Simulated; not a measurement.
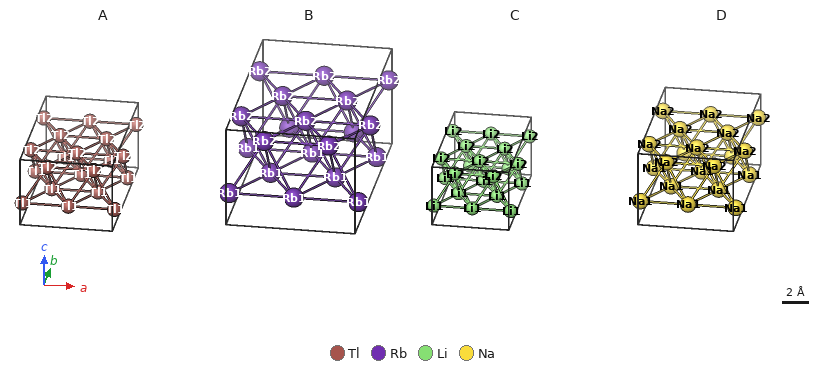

One structure type (space group Cmcm for the parent) with different elements on its sites, each relaxed in cell and atoms to zero pressure (within 0.1 GPa). Style: ball-and-stick. Shown: the conventional cell (2 times the calculation's cell), repeated to show the pattern, from a free direction. Lengths and directions refer to the drawn axes.

Theory: DFT PBE, scalar-relativistic, plane waves, PAW. Set-up: plane-wave cutoff 420 eV; occupations gaussian; smearing width 0.1 eV; no spin polarisation. The k-mesh is chosen for each cell (14×14×8, 10×10×6, 16×16×8).

### Give the formulas, and rank the crystals by volume per atom, smallest first.

C = Li (20.2 Å³), A = Tl (31.5 Å³), D = Na (37.1 Å³), B = Rb (91.3 Å³).

### Which have a band gap?

Tl: metallic; Rb: metallic; Li: metallic; Na: metallic.

Time and hardware: 4 of the runs behind this (PBE cell relaxation; inputs of 2 atoms) took 8.9 to 40 s of wall time each, on one thread (processor not recorded). The program was a development build.
